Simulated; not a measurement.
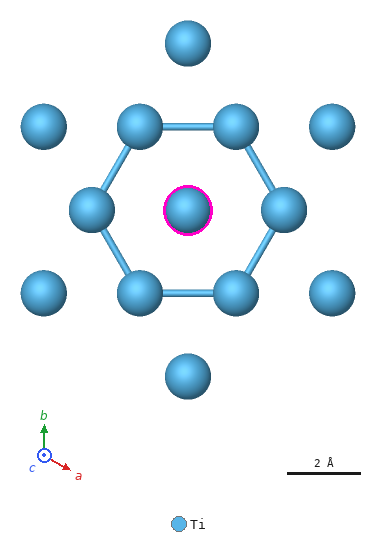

Perfect Ti. Style: ball-and-stick. Shown: the atoms within 5.4 Å of one point, in a slice 4.2 Å thick across the line of sight, along the c axis.

Method: DFT PBE, scalar-relativistic, plane waves, PAW. Settings: plane-wave cutoff 420 eV; k-point mesh 4 × 4 × 3; occupations gaussian; smearing width 0.1 eV; no spin polarisation. The cell is small and the k-mesh coarse, so the numbers are rough. The axes drawn are those of the host's conventional cell.

A titanium atom is replaced by germanium at the ringed place, in charge state 0. The supercell has 27 sites, and the atoms are relaxed at the host's cell.

> How do the neighbours respond?

In the host the Ti atom has 14 Ti at 2.83 to 3.00 Å; the Ge atom ends with 14 Ti at 2.83 to 3.00 Å. At a tolerance of 0.02 Å the relaxed supercell has space group P6/mmm.

The relaxed defect, seen from the same direction:

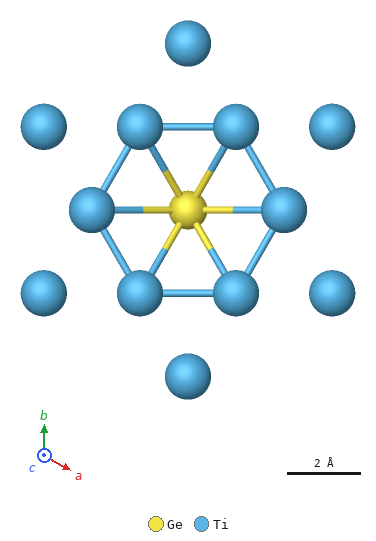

Time and hardware: of two of the runs behind this (inputs of 27 atoms), the shorter took 7.8 s of wall time and the longer 40 s, on 4 threads of AMD EPYC 7R43 (Zen 3) or Intel Xeon Platinum 8581C (Emerald Rapids). The machines were shared, so the times are rough. The program was a development build.
